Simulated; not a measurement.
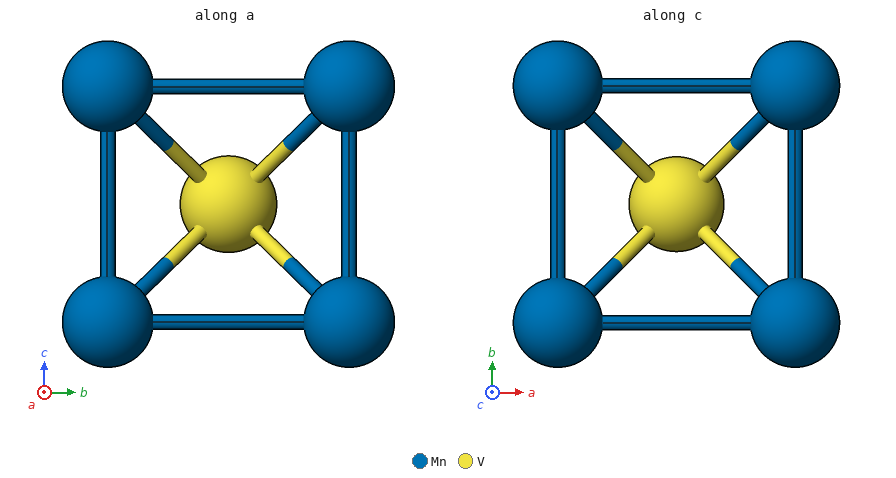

An orthographic ball-and-stick view of the structure, along the a axis and along the c axis. The wireframe shows the simulation cell.

Input for the calculation:
```yaml
crystal:
  lattice:
    - [3.045, 0.0, 0.0]
    - [0.0, 3.045, 0.0]
    - [0.0, 0.0, 2.9725]
  atoms:
    - { symbol: Mn, position: [0.0, 0.0, 0.0] }
    - { symbol: V, position: [0.5, 0.5, 0.5] }
basis:
  ecutwfc: 420
kpoints:
  mp_grid: { grid: [16, 16, 16] }
hamiltonian:
  xc: pbesol
scf:
  occupations: { method: gaussian, width: 0.15 }
output:
  forces: true
  stress: true
  eigenvalues: true
  write_density: true
  write_potential: true
  elf: true
  volumetric_format: npy
```
Run as:
```sh
dft run input.yaml --threads 1 --pin off --max-ram 2560MiB --backend cpu --events-out ev --progress --plain --runs-dir out
```

Run with DFT PBEsol, scalar-relativistic, plane waves, PAW and these settings: a 420 eV plane-wave basis, Brillouin-zone sampling on a 16×16×16 mesh, Gaussian smearing of 0.15 eV, no spin polarisation (a spin-restricted run, not always the ground state).

Question: Does it come out as a metal, or with a gap?

Answer: A metal: bands cross the Fermi level.

Question: Under what pressure is the structure?

Answer: The computed pressure is -33.2 GPa (stretched: it would shrink). The stress isn't hydrostatic: its largest component is 35.3 GPa in size.

Starting structure: a structure as deposited in the Crystallography Open Database. The cell was then strained or its atoms displaced on purpose. The program was used for an electronic-structure calculation on it.

At this level of theory the run's own cell isn't at rest (stretched, at -33 GPa), so its distances can differ from those at equilibrium, the more so the softer the solid.

The PBEsol single point behind this (2 atoms in its input) took 15 s of wall time on one thread of Arm Neoverse V1, with a peak memory of 0.44 GiB. The host was shared, so the time is rough. The program was a development build.
